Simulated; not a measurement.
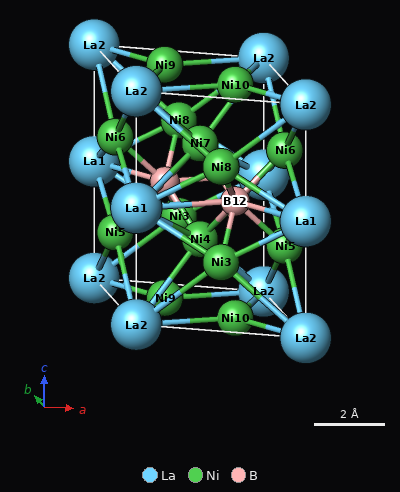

The structure as given in the input (ball-and-stick view of the cell of the calculation, seen slightly off an axis; atoms are numbered from 1 in the order of the input). An atom can appear more than once, as a periodic image.

## Run report: LaNi4B, geometry relaxation (part 1 of 2)

LaNi4B (12 atoms in the cell), computed with DFT PBE, scalar-relativistic, plane waves, PAW, no spin polarisation.

The structure derives from an entry of the Crystallography Open Database. Figures and captions count atoms from 1; the log counts them from 0 in places.

**The program's output**
```
Engine: dft, aarch64-unknown-linux-gnu
Pseudopotentials: kind: paw
Pseudopotential: La, paw, valence charge 11, recommended cutoff 420 eV (normal), La.paw
Pseudopotential: Ni, paw, valence charge 18, recommended cutoff 420 eV (normal), Ni.paw
Pseudopotential: B, paw, valence charge 3, recommended cutoff 420 eV (normal), B.paw
Functional definition: PBE
  parameter kappa = 0.804
  parameter beta = 0.06672455060314922
  exchange = pbe_x(kappa = kappa, mu = beta*pi^2/3)
  correlation = pbe_c(beta = beta)
Crystal: 12 atoms, lattice volume = 158.520 Å³
Basis set: ecut = 420 eV, 3113 PW (Γ), exchange–correlation on 72×72×96 points (8 copies of the dense FFT grid, shifted against one another)
Bands: 104, of which v1, the nominal top of the filled ones, is band 86 counted from 1 (85 counted from 0)
Symmetry: 24 space group operations
Space group: P6/mmm (ITA 191), of the structure as read, at distance tolerance 5.4e-5 Å
k-points: 48 of 486
Non-local potential: La, projectors of the file, l = 0: 3, l = 1: 2, l = 2: 2, l = 3: 3
Non-local potential: Ni, projectors of the file, l = 0: 3, l = 1: 2, l = 2: 3, l = 3: 1
Non-local potential: B, projectors of the file, l = 0: 2, l = 1: 2, l = 2: 1
PAW form: soft (Blöchl's): semilocal exchange-correlation on the pseudo side does not see the compensation charge
PAW one-centre angular grid: La, 590 points (default); XC on 64 Gauss nodes
PAW one-centre angular grid: Ni, 590 points (default); XC on 64 Gauss nodes
PAW one-centre angular grid: B, 110 points (default); XC on 64 Gauss nodes
Initial density: superposition of atomic densities (neutral atoms: chi_scale 0, normalization atom), corrected by the library's trained network
Initial wavefunctions: pseudopotential atomic-orbital guess
Functional: x = pbe(κ = 0.804, μ = 0.2195149727645171), c = pbe(β = 0.06672455060314922)
SCF iter   1: F=—  HF=-59534.757416 eV  |F-HF|=—  |Δ(HF+E_count)|=         —  Δρ=5.39e-3  dr2=4.38e-2  ethr=1.77e-3  ⟨swp⟩=5.8  Hψ=17066  notcnv=0  defer=38
preconditioner: auto → Kerker (q_TF=auto, 2.766 Å⁻¹)  [metal: Δε(μ)=0.020 eV  Ē_g=6.140 eV  σ=0.050 eV  W_gap=0.22  n_scr=54 (ndim 8)  ℏωp=30.1 eV  f_vac=0.000  D(μ)=5.32/eV (n_scr^D=40)]
SCF iter   2: F=—  HF=-59534.750915 eV  |F-HF|=—  |Δ(HF+E_count)|=   6.50e-3  Δρ=1.66e-3  dr2=6.94e-3  ethr=2.55e-5  ⟨swp⟩=3.1  Hψ=8432  notcnv=0  defer=152
SCF iter   3: F=—  HF=-59534.750663 eV  |F-HF|=—  |Δ(HF+E_count)|=   2.52e-4  Δρ=6.37e-4  dr2=1.64e-3  ethr=4.04e-6  ⟨swp⟩=1.5  Hψ=4852  notcnv=0  defer=152
SCF iter   4: F=—  HF=-59534.750587 eV  |F-HF|=—  |Δ(HF+E_count)|=   7.58e-5  Δρ=1.78e-4  dr2=9.44e-5  ethr=9.55e-7  ⟨swp⟩=2.0  Hψ=6573  notcnv=0  defer=152
SCF iter   5: F=—  HF=-59534.750538 eV  |F-HF|=—  |Δ(HF+E_count)|=   4.95e-5  Δρ=9.99e-5  dr2=1.43e-5  ethr=5.49e-8  ⟨swp⟩=1.9  Hψ=6902  notcnv=0  defer=152
SCF iter   6: F=—  HF=-59534.750536 eV  |F-HF|=—  |Δ(HF+E_count)|=   1.91e-6  Δρ=2.87e-5  dr2=2.55e-6  ethr=8.34e-9  ⟨swp⟩=2.0  Hψ=7144  notcnv=0  defer=152
SCF iter   7: F=—  HF=-59534.750536 eV  |F-HF|=—  |Δ(HF+E_count)|=   1.14e-7  Δρ=1.30e-5  dr2=1.56e-7  ethr=1.48e-9  ⟨swp⟩=2.2  Hψ=7178  notcnv=0  defer=152
SCF iter   8: F=-59534.750536 eV  HF=-59534.750536 eV  |F-HF|=4.18e-9  |Δ(HF+E_count)|=   2.22e-8  Δρ=1.88e-6  dr2=7.41e-9  ethr=5.81e-11  ⟨swp⟩=9.9  Hψ=21362  notcnv=0
SCF 1 converged in 8 iterations: F = -59534.750536 eV  dr2 = 7.41e-9
  greatest PAW one-centre occupation: 1.001 electrons in one spin orbital (limit 2), on the Ni atom at site 9 (counted from 0), in its partial waves of l = 1
relax step   1: F+E_penalty+E_count = -59534.75053562 eV  Δ(F+E_penalty+E_count) = +0.000e0 eV  max|allowed force component| = 3.344e-3 eV/Å  Δτ_max = 0.0000 Å  P = -0.003 GPa  Ω = 158.520 Å³  (8 SCF iters, dr2 threshold 1.00e-7 eV, accepted)
Crystal: 12 atoms, lattice volume = 158.550 Å³
Initial density: handed on by an earlier stage of this run
Initial wavefunctions: those handed on with the density
iter 1 solved again at ethr=2.77e-8 eV; its pass at ethr=3.10e-3 eV (dr2=4.76e-5 eV) is discarded
SCF iter   1: F=—  HF=-59534.750753 eV  |F-HF|=—  |Δ(HF+E_count)|=         —  Δρ=1.82e-4  dr2=5.17e-5  ethr=2.77e-8  ⟨swp⟩=3.0  Hψ=21948  notcnv=0
preconditioner: auto → Kerker (q_TF=auto, 2.766 Å⁻¹)  [metal: Δε(μ)=0.021 eV  Ē_g=6.125 eV  σ=0.050 eV  W_gap=0.23  n_scr=54 (ndim 8)  ℏωp=30.1 eV  f_vac=0.000  D(μ)=5.50/eV (n_scr^D=40)]
SCF iter   2: F=—  HF=-59534.750751 eV  |F-HF|=—  |Δ(HF+E_count)|=   1.76e-6  Δρ=8.03e-5  dr2=1.36e-5  ethr=2.77e-8  ⟨swp⟩=1.0  Hψ=4992  notcnv=0
SCF iter   3: F=—  HF=-59534.750749 eV  |F-HF|=—  |Δ(HF+E_count)|=   2.33e-6  Δρ=2.19e-5  dr2=1.31e-6  ethr=7.88e-9  ⟨swp⟩=1.3  Hψ=5234  notcnv=0
SCF iter   4: F=—  HF=-59534.750749 eV  |F-HF|=—  |Δ(HF+E_count)|=   1.72e-7  Δρ=1.13e-5  dr2=1.63e-7  ethr=7.64e-10  ⟨swp⟩=2.1  Hψ=8274  notcnv=0
iter 5 did not close the SCF: its close was put off for the readings that it lacked (scf_convergence_deferred on its scf_iter line)
SCF iter   5: F=-59534.750749 eV  HF=-59534.750749 eV  |F-HF|=4.29e-9  |Δ(HF+E_count)|=   1.22e-8  Δρ=2.29e-6  dr2=9.46e-9  ethr=9.47e-11  ⟨swp⟩=2.0  Hψ=7725  notcnv=0
SCF iter   6: F=-59534.750749 eV  HF=-59534.750749 eV  |F-HF|=1.80e-9  |Δ(HF+E_count)|=  4.07e-10  Δρ=1.23e-6  dr2=2.74e-9  ethr=5.50e-12  ⟨swp⟩=6.1  Hψ=20548  notcnv=0
SCF 2 converged in 6 iterations: F = -59534.750749 eV  dr2 = 2.74e-9
relax step   2: F+E_penalty+E_count = -59534.75074869 eV  Δ(F+E_penalty+E_count) = -2.131e-4 eV  max|allowed force component| = 2.014e-3 eV/Å  Δτ_max = 0.0003 Å  P = -0.036 GPa  Ω = 158.550 Å³  energy of the carried Pulay correction = -1.022e-5 eV  (6 SCF iters, dr2 threshold 1.42e-7 eV, accepted)
Crystal: 12 atoms, lattice volume = 158.512 Å³
iter 1 solved again at ethr=2.06e-8 eV; its pass at ethr=3.10e-3 eV (dr2=3.55e-5 eV) is discarded
SCF iter   1: F=—  HF=-59534.750801 eV  |F-HF|=—  |Δ(HF+E_count)|=         —  Δρ=1.46e-4  dr2=3.59e-5  ethr=2.06e-8  ⟨swp⟩=3.0  Hψ=19842  notcnv=0
preconditioner: auto → Kerker (q_TF=auto, 2.766 Å⁻¹)  [metal: Δε(μ)=0.010 eV  Ē_g=6.125 eV  σ=0.050 eV  W_gap=0.11  n_scr=54 (ndim 8)  ℏωp=30.1 eV  f_vac=0.000  D(μ)=5.50/eV (n_scr^D=40)]
SCF iter   2: F=—  HF=-59534.750802 eV  |F-HF|=—  |Δ(HF+E_count)|=   8.76e-7  Δρ=5.05e-5  dr2=7.17e-6  ethr=2.06e-8  ⟨swp⟩=1.4  Hψ=5078  notcnv=0
SCF iter   3: F=—  HF=-59534.750801 eV  |F-HF|=—  |Δ(HF+E_count)|=   9.33e-7  Δρ=2.28e-5  dr2=1.40e-6  ethr=4.17e-9  ⟨swp⟩=1.8  Hψ=5877  notcnv=0
SCF iter   4: F=—  HF=-59534.750801 eV  |F-HF|=—  |Δ(HF+E_count)|=   1.75e-7  Δρ=8.78e-6  dr2=1.24e-7  ethr=8.13e-10  ⟨swp⟩=2.0  Hψ=7815  notcnv=0
iter 5 did not close the SCF: its close was put off for the readings that it lacked (scf_convergence_deferred on its scf_iter line)
SCF iter   5: F=-59534.750801 eV  HF=-59534.750801 eV  |F-HF|=1.47e-8  |Δ(HF+E_count)|=   1.58e-8  Δρ=3.67e-6  dr2=1.67e-8  ethr=7.21e-11  ⟨swp⟩=2.1  Hψ=8076  notcnv=0
SCF iter   6: F=-59534.750801 eV  HF=-59534.750801 eV  |F-HF|=1.43e-9  |Δ(HF+E_count)|=  3.64e-10  Δρ=1.15e-6  dr2=2.47e-9  ethr=9.73e-12  ⟨swp⟩=5.8  Hψ=22388  notcnv=0
SCF 3 converged in 6 iterations: F = -59534.750801 eV  dr2 = 2.47e-9
relax step   3: F+E_penalty+E_count = -59534.75080053 eV  Δ(F+E_penalty+E_count) = -5.184e-5 eV  max|allowed force component| = 2.655e-3 eV/Å  Δτ_max = 0.0000 Å  P = -0.001 GPa  Ω = 158.512 Å³  energy of the carried Pulay correction = +5.047e-6 eV  (6 SCF iters, dr2 threshold 3.60e-8 eV, accepted)
Initial wavefunctions: pseudopotential atomic-orbital guess (no wavefunctions were taken with the density)
iter 1 solved again at ethr=2.66e-7 eV; its pass at ethr=3.10e-3 eV (dr2=4.57e-4 eV) is discarded
SCF iter   1: F=—  HF=-59534.750796 eV  |F-HF|=—  |Δ(HF+E_count)|=         —  Δρ=4.44e-5  dr2=6.93e-8  ethr=2.66e-7  ⟨swp⟩=4.0  Hψ=31175  notcnv=0
eigensolver tolerance schedule: the retry pair's looser diagonalisation over-reported the residual by 6592.70 of it (diagonalisation noise at 1.30 of the residual, at the tolerance the schedule requests for it); recorded, not acted on — ethr = c·dr2/N_el stays at c = 1.0e-1
preconditioner: auto → Kerker (q_TF=auto, 2.766 Å⁻¹)  [metal: Δε(μ)=0.010 eV  Ē_g=6.126 eV  σ=0.050 eV  W_gap=0.12  n_scr=54 (ndim 8)  ℏωp=30.1 eV  f_vac=0.000  D(μ)=5.50/eV (n_scr^D=40)]
SCF iter   2: F=—  HF=-59534.750798 eV  |F-HF|=—  |Δ(HF+E_count)|=   1.97e-6  Δρ=2.26e-5  dr2=1.78e-8  ethr=4.03e-11  ⟨swp⟩=4.0  Hψ=11595  notcnv=0
SCF iter   3: F=—  HF=-59534.750801 eV  |F-HF|=—  |Δ(HF+E_count)|=   2.72e-6  Δρ=7.38e-7  dr2=5.52e-10  ethr=1.03e-11  ⟨swp⟩=1.5  Hψ=5274  notcnv=0
iter 4 did not close the SCF: its close was put off for the readings that it lacked (scf_convergence_deferred on its scf_iter line)
SCF iter   4: F=-59534.750801 eV  HF=-59534.750801 eV  |F-HF|=4.37e-11  |Δ(HF+E_count)|=  5.09e-10  Δρ=2.10e-7  dr2=9.06e-11  ethr=1.00e-12  ⟨swp⟩=2.0  Hψ=5696  notcnv=0
iter 5 did not close the SCF: its close was put off for the readings that it lacked (scf_convergence_deferred on its scf_iter line)
SCF iter   5: F=-59534.750801 eV  HF=-59534.750801 eV  |F-HF|=1.46e-11  |Δ(HF+E_count)|=  1.46e-11  Δρ=9.65e-8  dr2=2.59e-11  ethr=1.00e-12  ⟨swp⟩=1.1  Hψ=4999  notcnv=0
iter 6 did not close the SCF: its close was put off for the readings that it lacked (scf_convergence_deferred on its scf_iter line)
SCF iter   6: F=-59534.750801 eV  HF=-59534.750801 eV  |F-HF|=0.00e0  |Δ(HF+E_count)|=    0.00e0  Δρ=5.38e-8  dr2=2.42e-12  ethr=1.00e-12  ⟨swp⟩=1.1  Hψ=5004  notcnv=0
iter 7 did not close the SCF: its close was put off for the readings that it lacked (scf_convergence_deferred on its scf_iter line)
SCF iter   7: F=-59534.750801 eV  HF=-59534.750801 eV  |F-HF|=2.91e-11  |Δ(HF+E_count)|=  2.91e-11  Δρ=2.67e-8  dr2=7.25e-13  ethr=1.00e-12  ⟨swp⟩=1.2  Hψ=5007  notcnv=0
SCF iter   8: F=-59534.750801 eV  HF=-59534.750801 eV  |F-HF|=2.18e-11  |Δ(HF+E_count)|=  2.91e-11  Δρ=7.67e-9  dr2=6.37e-14  ethr=1.00e-12  ⟨swp⟩=3.4  Hψ=13966  notcnv=0
SCF 4 converged in 8 iterations: F = -59534.750801 eV  dr2 = 6.37e-14
relax step   4: F+E_penalty+E_count = -59534.75080091 eV  Δ(F+E_penalty+E_count) = -3.891e-7 eV  max|allowed force component| = 2.650e-3 eV/Å  Δτ_max = 0.0000 Å  P = -0.001 GPa  Ω = 158.512 Å³  stress off target by 4.16e-3 GPa  SCF on the basis re-selected at this cell (its energy is not comparable with the rows above)  (8 SCF iters)
```

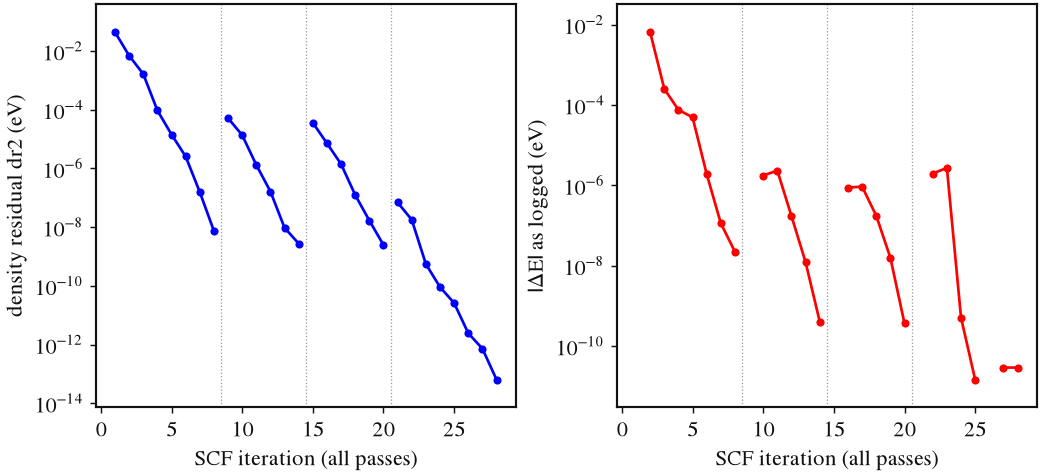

Convergence of the self-consistent field: density residual dr2 and size of the energy change against the SCF iteration. The dotted lines part the SCF passes of the relaxation: geometry steps, rejected trials and re-solves on a re-selected basis. The passes take 8, 6, 6 and 8 iterations.

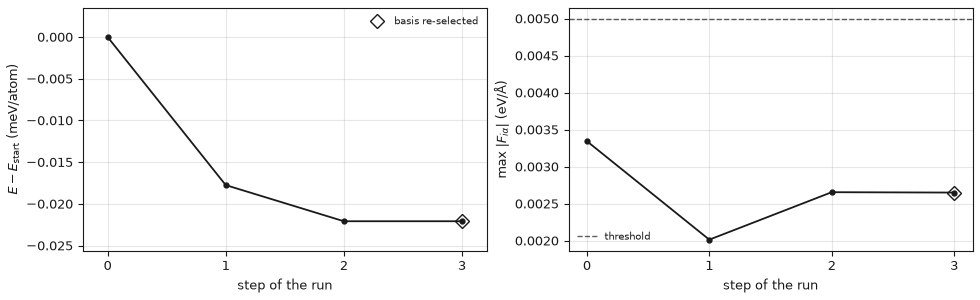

Progress of the relaxation, step by step (the first geometry is step 0 here and step 1 in the log). The atoms keep their places relative to the cell (all moves are under 0.005 Å). The space group stays P6/mmm (No. 191). The energy falls by next to nothing (0.0 meV per atom) in 2 geometry steps. The largest force component goes from 0.0033 to 0.0027 eV/Å. The pressure goes from 0.00 to 0.00 GPa. A last SCF at the same geometry on a re-selected plane-wave basis shifts the energy by next to nothing (0.0 meV per atom). (Atoms are counted from 1 in the order of the input.)

```
basis re-selected at this cell: Δ(F+E_penalty+E_count) = -3.891e-7 eV, ΔP = +0.000 GPa vs the last step (what re-selecting the basis moved, of the pressure what is left beyond the Pulay correction that the steps carried, after the strain that the cell walked since its last selection, with what the two solves' SCF thresholds leave and, on support functions, any second-order correction that the steps lacked; it is no measure of the basis error at this ecutwfc). This SCF's stress stands 4.16e-3 GPa from its target on what of the cell is left free (relax.cell.stress_tol is 5.00e-2 GPa) and its largest allowed force component is 2.65e-3 eV/Å (relax.f_tol is 5.00e-3 eV/Å): within both
SCF converged after 8 iterations
Free energy (F): -59534.750801 eV
Harris-Foulkes:  -59534.750801 eV  (|F-HF|=2.18e-11)
Internal energy: -59534.743930 eV  (E = F + TS)
E sigma→0 (E₀):  -59534.747366 eV
Entropy (-TS):   -0.006871 eV (-0.573 meV/atom)
Fermi energy:    16.112044 eV
--- Per-component energies (eV) ---
  E_band       = -2484.386571
  E_kinetic    = 2753.706360
  E_local      = -34507.712760  (includes V_loc(G=0)·N_el)
  E_nonlocal   = 5303.859004
  E_hartree    = 14784.603168
  E_xc         = -1025.140343
  E_vxc        = -1251.330706  (∫ρ·V_xc dr)
  E_paw        = -24037.117932  (= ΣΔE_a)
  E_vpaw       = -4352.118733  (= ΣTr[D̂ρ^β])
  E_aug_tail   = 0.003899  (compensation charges beyond the density's cutoff)
  E_ewald      = -22806.945325
  E_smearing   = -0.006871  (= −TS)
  E_closure    = -0.000000  (closes the sum)
  Σ components = -59534.750801   (vs F -59534.750801, Δ=0.00e0)
--- Forces (eV/Å), atoms counted from 1 ---
  atom   1  La     0.00000000    -0.00000000     0.00000000
  atom   2  La     0.00000000    -0.00000000     0.00000000
  atom   3  Ni     0.00000000     0.00000000     0.00264950
  atom   4  Ni     0.00000000    -0.00000000     0.00264950
  atom   5  Ni    -0.00000000     0.00000000     0.00264950
  atom   6  Ni     0.00000000     0.00000000    -0.00264950
  atom   7  Ni     0.00000000     0.00000000    -0.00264950
  atom   8  Ni     0.00000000     0.00000000    -0.00264950
  atom   9  Ni     0.00000000     0.00000000     0.00000000
  atom  10  Ni     0.00000000    -0.00000000     0.00000000
  atom  11  B      0.00000000     0.00000000     0.00000000
  atom  12  B      0.00000000    -0.00000000     0.00000000
  max |Σ_I F_I| component: 1.85e-17 eV/Å
--- Stress (GPa, compression-positive) ---
        0.000332       0.000000       0.000000
        0.000000       0.000332       0.000000
        0.000000       0.000000      -0.004155
  P = ⅓ Tr σ = -0.0012 GPa (-0.012 kbar)
--- Band table (eV; the first three rows and the last of 48) ---
```

Run time: the PBE cell relaxation behind this (12 atoms in its input) needed 28 s on 8 threads of Arm Neoverse V2, with a peak memory of 1.4 GiB. Launch command: `dft run input.yaml --threads 8 --pin off --max-ram 14336MiB --backend cpu --events-out ev --progress --plain --runs-dir out`. The host was shared, and the program was a development build.
